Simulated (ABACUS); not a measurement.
## Geometry relaxation, with input and output: CsI (part 1 of 3)

CsI (Pm-3m, 2 atoms in the cell), computed with Kohn-Sham DFT of a periodic cell, PBE, PseudoDojo NC SR 0.5 PBE stringent, no spin polarisation (ABACUS 3.10.1).

The structure derives from an entry of the Crystallography Open Database.

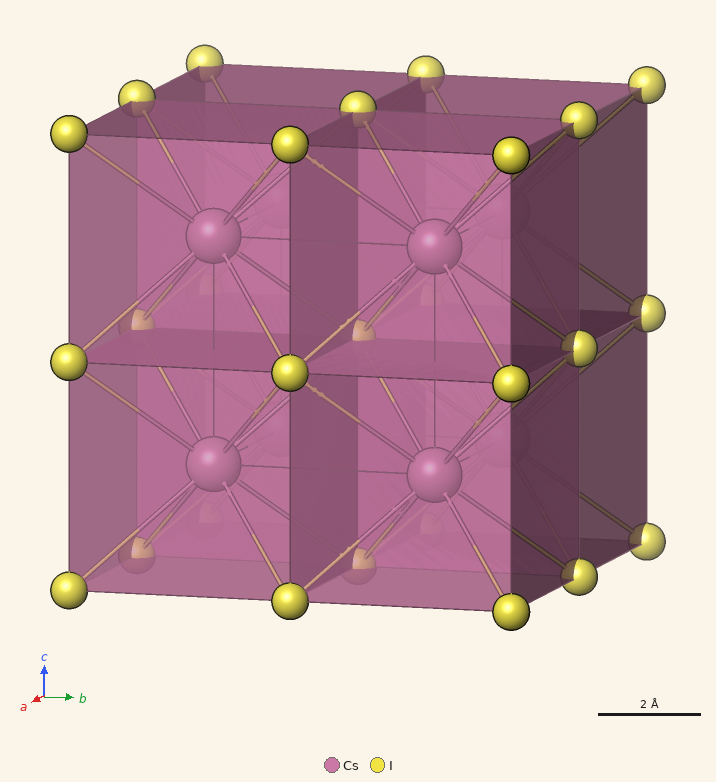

*The starting structure (polyhedral view of the cell of the calculation, seen slightly off an axis; polyhedra are completed across the faces of the cell).*

**The input**
```
INPUT_PARAMETERS
suffix              CsI
calculation         cell-relax
basis_type          lcao
pseudo_dir          ./
orbital_dir         ./
symmetry            1
dft_functional      pbe
ecutwfc             113
pseudo_rcut         10
nspin               1
nbands              21
ks_solver           genelpa
smearing_method     fd
smearing_sigma      0.00367493
scf_thr             1e-07
scf_nmax            100
mixing_type         broyden
mixing_beta         0.7
cal_force           1
cal_stress          1
out_mul             1
relax_nmax          60
force_thr_ev        0.01
relax_method        cg
out_stru            1
stress_thr          1
```

**File STRU**
```
ATOMIC_SPECIES
Cs 132.9055 Cs.upf
I 126.9045 I.upf

NUMERICAL_ORBITAL
Cs_confined-atom_10au_3s2p2d.orb
I_confined-atom_8au_3s3p2d.orb

LATTICE_CONSTANT
1.8897261246

LATTICE_VECTORS
4.5667000000 0.0000000000 0.0000000000
0.0000000000 4.5667000000 0.0000000000
0.0000000000 0.0000000000 4.5667000000

ATOMIC_POSITIONS
Direct

Cs
0.0
1
0.0000000000 0.0000000000 0.0000000000 1 1 1

I
0.0
1
0.5000000000 0.5000000000 0.5000000000 1 1 1
```

**File KPT**
```
K_POINTS
0
Gamma
6 6 6 0 0 0
```

Launch command:
```bash
OMP_NUM_THREADS=1 mpirun -np 4 abacus > log
```

**What the program printed**
```
ABACUS v3.10.1

               Atomic-orbital Based Ab-initio Computation at UStc

 ------------------------------------------------------------------------------------

 READING GENERAL INFORMATION
                           global_out_dir = OUT.CsI/
                           global_in_card = INPUT
                               pseudo_dir = ./
                              orbital_dir = ./
                                    DSIZE = 4
                                    GSIZE = 1

 READING UNITCELL INFORMATION
                                    ntype = 2
                  lattice constant (Bohr) = 1.88973
              lattice constant (Angstrom) = 1

 READING ATOM TYPE 1
                               atom label = Cs
                      L=0, number of zeta = 3
                      L=1, number of zeta = 2
                      L=2, number of zeta = 2
             number of atom for this type = 1

 READING ATOM TYPE 2
                               atom label = I
                      L=0, number of zeta = 3
                      L=1, number of zeta = 3
                      L=2, number of zeta = 2
             number of atom for this type = 1

                        TOTAL ATOM NUMBER = 2
DIRECT COORDINATES
    atom                   x                   y                   z     mag                  vx                  vy                  vz
taud_Cs1            0.0000000000        0.0000000000        0.0000000000  0.0000        0.0000000000        0.0000000000        0.0000000000
taud_I1            0.5000000000        0.5000000000        0.5000000000  0.0000        0.0000000000        0.0000000000        0.0000000000

                          Volume (Bohr^3) = 642.694
                             Volume (A^3) = 95.2373

 Lattice vectors: (Cartesian coordinate: in unit of a_0)
              +4.5667                  +0                  +0
                   +0             +4.5667                  +0
                   +0                  +0             +4.5667
 Reciprocal vectors: (Cartesian coordinate: in unit of 2 pi/a_0)
            +0.218977                  -0                  +0
                   -0           +0.218977                  -0
                   +0                  -0           +0.218977
 The esolver type has been set to : ksdft_lcao

                PAO radial cut off (Bohr) = 10

 Read in pseudopotential file is Cs.upf
                     pseudopotential type = NC
          exchange-correlation functional = PBE
                 nonlocal core correction = 1
                        valence electrons = 9
                                     lmax = 3
                           number of zeta = 3
                     number of projectors = 8
                           L of projector = 0
                           L of projector = 0
                           L of projector = 1
                           L of projector = 1
                           L of projector = 2
                           L of projector = 2
                           L of projector = 3
                           L of projector = 3
                PAO radial cut off (Bohr) = 10

 Read in pseudopotential file is I.upf
                     pseudopotential type = NC
          exchange-correlation functional = PBE
                 nonlocal core correction = 1
                        valence electrons = 25
                                     lmax = 3
                           number of zeta = 5
                     number of projectors = 8
                           L of projector = 0
                           L of projector = 0
                           L of projector = 1
                           L of projector = 1
                           L of projector = 2
                           L of projector = 2
                           L of projector = 3
                           L of projector = 3
     initial pseudo atomic orbital number = 18

 SETUP THE ELECTRONS NUMBER
            electron number of element Cs = 9
      total electron number of element Cs = 9
             electron number of element I = 25
       total electron number of element I = 25
            AUTOSET number of electrons:  = 34
                           occupied bands = 17
                                   NLOCAL = 41
                                   NBANDS = 21
                                   NBANDS = 21
                                   NLOCAL = 41

%%%%%%%%%%%%%%%%%%%%%%%%%%%%%%%%%%%%%%%%%%%%%%%%%%%%%%%%%%%%%%%%%%%%%%%%%%%%%%%%%%%%%%%%%%%%%%%%%%%%%%%%%%
 Warning: the number of valence electrons in pseudopotential > 1 for Cs: [Xe] 6s1
 Warning: the number of valence electrons in pseudopotential > 7 for I: [Kr] 4d10 5s2 5p5
 Pseudopotentials with additional electrons can yield (more) accurate outcomes, but may be less efficient.
 If you're confident that your chosen pseudopotential is appropriate, you can safely ignore this warning.
%%%%%%%%%%%%%%%%%%%%%%%%%%%%%%%%%%%%%%%%%%%%%%%%%%%%%%%%%%%%%%%%%%%%%%%%%%%%%%%%%%%%%%%%%%%%%%%%%%%%%%%%%%

 SETUP THE PLANE WAVE BASIS
 energy cutoff for charge/potential (unit:Ry) = 452
            fft grid for charge/potential = [ 60, 60, 60 ]
                        fft grid division = [ 3, 3, 3 ]
        big fft grid for charge/potential = [ 20, 20, 20 ]
                                     nbxx = 2000
                                     nrxx = 54000

 SETUP PLANE WAVES FOR CHARGE/POTENTIAL
                    number of plane waves = 104295
                         number of sticks = 2693

 PARALLEL PW FOR CHARGE/POTENTIAL
     PROC   COLUMNS(POT)             PW
        1            673          26073
        2            673          26073
        3            673          26073
        4            674          26076
 --------------- sum -------------------
        4           2693         104295
                            number of |g| = 710
                                  max |g| = 40.854
                                  min |g| = 0.0479507

----------- Double Check Mixing Parameters Begin ------------
mixing_type: broyden
mixing_beta: 0.7
mixing_gg0: 1
mixing_gg0_min: 0.1
mixing_ndim: 8
----------- Double Check Mixing Parameters End ------------

 LATTICE VECTORS: (CARTESIAN COORDINATE: IN UNIT OF A0)
              +4.5667                  +0                  +0
                   +0             +4.5667                  +0
                   +0                  +0             +4.5667
                       right hand lattice = 1
                                   NORM_A = 4.5667
                                   NORM_B = 4.5667
                                   NORM_C = 4.5667
                           ALPHA (DEGREE) = 90
                           BETA  (DEGREE) = 90
                           GAMMA (DEGREE) = 90

 The lattice vectors have been changed (STRU_SIMPLE.cif)

(for optimal symmetric configuration:)
                             BRAVAIS TYPE = 1
                     BRAVAIS LATTICE NAME = 01. Cubic P (simple)
                                    ibrav = 1
                                    IBRAV = 1
                                  BRAVAIS = SIMPLE CUBIC
                       LATTICE CONSTANT A = 4.5667
Original cell was already a primitive cell.
                        ROTATION MATRICES = 48
              PURE POINT GROUP OPERATIONS = 48
                   SPACE GROUP OPERATIONS = 48
                              POINT GROUP = O_h
               POINT GROUP IN SPACE GROUP = O_h

 SETUP K-POINTS
                                    nspin = 1
                   Input type of k points = Monkhorst-Pack(Gamma)
                                   nkstot = 216
                       right hand lattice = 1
(for reciprocal lattice: )
                             BRAVAIS TYPE = 1
                     BRAVAIS LATTICE NAME = 01. Cubic P (simple)
                                    ibrav = 1
                       right hand lattice = 1
(for k-lattice: )
                             BRAVAIS TYPE = 1
                     BRAVAIS LATTICE NAME = 01. Cubic P (simple)
                                    ibrav = 1
                       right hand lattice = 1
                        ROTATION MATRICES = 48
                               nkstot_ibz = 20
K-POINTS REDUCTION ACCORDING TO SYMMETRY
     IBZ    DIRECT_X    DIRECT_Y    DIRECT_Z  WEIGHT  ibz2bz
       1  0.00000000  0.00000000  0.00000000  0.0046       0
       2  0.16666667  0.00000000  0.00000000  0.0278       1
       3  0.33333333  0.00000000  0.00000000  0.0278       2
       4  0.50000000  0.00000000  0.00000000  0.0139       3
       5  0.16666667  0.16666667  0.00000000  0.0556       7
       6  0.33333333  0.16666667  0.00000000  0.1111       8
       7  0.50000000  0.16666667  0.00000000  0.0556       9
       8  0.33333333  0.33333333  0.00000000  0.0556      14
       9  0.50000000  0.33333333  0.00000000  0.0556      15
      10  0.50000000  0.50000000  0.00000000  0.0139      21
      11  0.16666667  0.16666667  0.16666667  0.0370      43
      12  0.33333333  0.16666667  0.16666667  0.1111      44
      13  0.50000000  0.16666667  0.16666667  0.0556      45
      14  0.33333333  0.33333333  0.16666667  0.1111      50
      15  0.50000000  0.33333333  0.16666667  0.1111      51
      16  0.50000000  0.50000000  0.16666667  0.0278      57
      17  0.33333333  0.33333333  0.33333333  0.0370      86
      18  0.50000000  0.33333333  0.33333333  0.0556      87
      19  0.50000000  0.50000000  0.33333333  0.0278      93
      20  0.50000000  0.50000000  0.50000000  0.0046     129

                               nkstot now = 20
[... K-POINTS DIRECT COORDINATES: 20 rows ...]

           k-point number in this process = 20
       minimum distributed K point number = 20
[... stars of the k points ...]

[... K-POINTS CARTESIAN COORDINATES: 20 rows ...]

[... K-POINTS DIRECT COORDINATES: 20 rows ...]

 SETUP PLANE WAVES FOR WAVE FUNCTIONS
     energy cutoff for wavefunc (unit:Ry) = 113
              fft grid for wave functions = [ 60, 60, 60 ]
                    number of plane waves = 15515
                         number of sticks = 749

 PARALLEL PW FOR WAVE FUNCTIONS
     PROC   COLUMNS(POT)             PW
        1            188           3882
        2            187           3877
        3            187           3877
        4            187           3879
 --------------- sum -------------------
        4            749          15515

 SET NONLOCAL PSEUDOPOTENTIAL PROJECTORS
 SET NONLOCAL PSEUDOPOTENTIAL PROJECTORS
 max number of nonlocal projetors among all species is 8

 -------------------------------------------
 STEP OF RELAXATION : 1
 -------------------------------------------

 SETUP SEARCHING RADIUS FOR PROGRAM TO SEARCH ADJACENT ATOMS
                  longest orb rcut (Bohr) = 10
   longest nonlocal projector rcut (Bohr) = 2.3
                     search radius (Bohr) = 24.6
              searching radius is (Bohr)) = 24.6
         searching radius unit is (Bohr)) = 1.89
                         PeriodicBoundary = 1
                        Radius(unit:lat0) = 13
                                   glayer = [ 4, 4, 4 ]
                             glayer_minus = [ 3, 3, 3 ]

Find the coordinate range of the input atom(unit:lat0).
                                  min_tau = [ -13.7, -13.7, -13.7 ]
                                  max_tau = [ 16, 16, 16 ]
                                BoxNumber = [ 7, 7, 7 ]

 SETUP EXTENDED REAL SPACE GRID FOR GRID INTEGRATION
                          real space grid = [ 60, 60, 60 ]
                 big cell numbers in grid = [ 20, 20, 20 ]
             meshcell numbers in big cell = [ 3, 3, 3 ]
                        extended fft grid = [ 24, 24, 24 ]
                dimension of extened grid = [ 69, 69, 69 ]
                            UnitCellTotal = 125
              Atom number in sub-FFT-grid = 2
    Local orbitals number in sub-FFT-grid = 41
                                ParaV.nnr = 25613
                                 init_chg = atomic

 LCAO ALGORITHM --------------- ION=   1  ELEC=   1--------------------------------

 Density error is 0.0247490987479
----------------------------------------------------------
     Energy           Rydberg                 eV
----------------------------------------------------------
 E_KohnSham     -672.4538260197      -9149.2036757689
 E_Harris       -669.2041194710      -9104.9891498784
 E_Fermi        0.5188497154         7.0593125357
----------------------------------------------------------

 LCAO ALGORITHM --------------- ION=   1  ELEC=   2--------------------------------

 Density error is 0.00984574389708
----------------------------------------------------------
     Energy           Rydberg                 eV
----------------------------------------------------------
 E_KohnSham     -672.4591591080      -9149.2762361570
 E_Harris       -672.6502519707      -9151.8761879372
 E_Fermi        0.5123473750         6.9708436549
----------------------------------------------------------

 LCAO ALGORITHM --------------- ION=   1  ELEC=   3--------------------------------

 Density error is 0.00491785590785
----------------------------------------------------------
     Energy           Rydberg                 eV
----------------------------------------------------------
 E_KohnSham     -672.4592260628      -9149.2771471240
 E_Harris       -672.4432590965      -9149.0599054032
 E_Fermi        0.5108044820         6.9498515189
----------------------------------------------------------

 LCAO ALGORITHM --------------- ION=   1  ELEC=   4--------------------------------

 Density error is 0.000915978337482
----------------------------------------------------------
     Energy           Rydberg                 eV
----------------------------------------------------------
 E_KohnSham     -672.4592581659      -9149.2775839092
 E_Harris       -672.4731902591      -9149.4671397624
 E_Fermi        0.5105255626         6.9460566266
----------------------------------------------------------

 LCAO ALGORITHM --------------- ION=   1  ELEC=   5--------------------------------

 Density error is 8.3971284082e-05
----------------------------------------------------------
     Energy           Rydberg                 eV
----------------------------------------------------------
 E_KohnSham     -672.4592585762      -9149.2775894915
 E_Harris       -672.4602654022      -9149.2912880625
 E_Fermi        0.5106694892         6.9480148479
----------------------------------------------------------

 LCAO ALGORITHM --------------- ION=   1  ELEC=   6--------------------------------

 Density error is 9.89974890922e-06
----------------------------------------------------------
     Energy           Rydberg                 eV
----------------------------------------------------------
 E_KohnSham     -672.4592585895      -9149.2775896721
 E_Harris       -672.4596901056      -9149.2834607506
 E_Fermi        0.5106760176         6.9481036711
----------------------------------------------------------

 LCAO ALGORITHM --------------- ION=   1  ELEC=   7--------------------------------

 Density error is 8.57841599063e-07
----------------------------------------------------------
     Energy           Rydberg                 eV
----------------------------------------------------------
 E_KohnSham     -672.4592585896      -9149.2775896738
 E_Harris       -672.4591932140      -9149.2767001929
 E_Fermi        0.5106752580         6.9480933362
----------------------------------------------------------

 LCAO ALGORITHM --------------- ION=   1  ELEC=   8--------------------------------

 Density error is 2.36622335704e-07
----------------------------------------------------------
     Energy           Rydberg                 eV
----------------------------------------------------------
 E_KohnSham     -672.4592585896      -9149.2775896740
 E_Harris       -672.4592872622      -9149.2779797843
 E_Fermi        0.5106756111         6.9480981401
----------------------------------------------------------
```
